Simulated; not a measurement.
System: ZrO₂, space group Fm-3m (No. 225).

Starting cell:
```
CELL_PARAMETERS angstrom
0.00000 2.53205 2.53205
2.53205 0.00000 2.53205
2.53205 2.53205 0.00000
ATOMIC_POSITIONS crystal
Zr 0.00000 0.00000 0.00000
O 0.25000 0.25000 0.25000
O 0.75000 0.75000 0.75000
```

Computed with an electronic-structure code: perturbation theory at the zone centre of a relaxed insulator, optical modes (intensities summed over a level), dielectric tensors and Born charges, a negative frequency is imaginary, spin-unpolarised plane waves. Level: PBEsol.

| setting | value |
| --- | --- |
| periodic directions | 3 |
| potentials | PAW |
| wave cutoff | 420 eV |
| k mesh | 8×8×8 |

Describe the result: the infrared spectrum of the zone-centre phonons.

The strongest infrared line is at 246.2 cm⁻¹, the only infrared-active level.

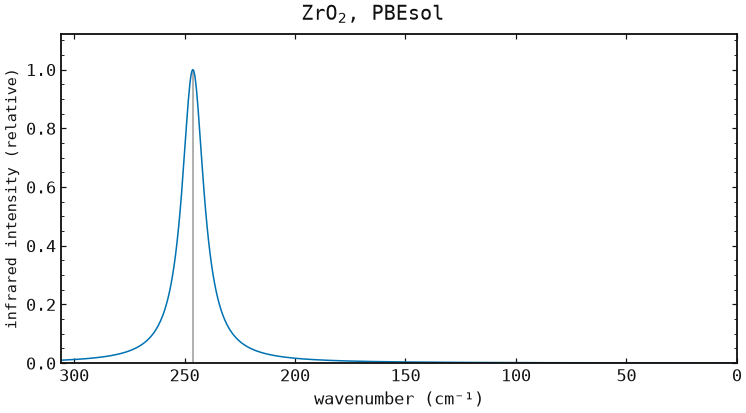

Lines are broadened by Lorentzians of 12 cm⁻¹ full width; the spectrum is scaled to its strongest line. These are zero-field (TO) frequencies; inactive modes don't show.

The PBEsol phonon run behind this took 10 s of wall time on 2 threads of Arm Neoverse V2. The command was `dft run input.yaml --threads 2 --pin off --max-ram 2211MiB --backend cpu --events-out ev --progress --plain --runs-dir out`. The host was shared with other jobs. The program was a development build.
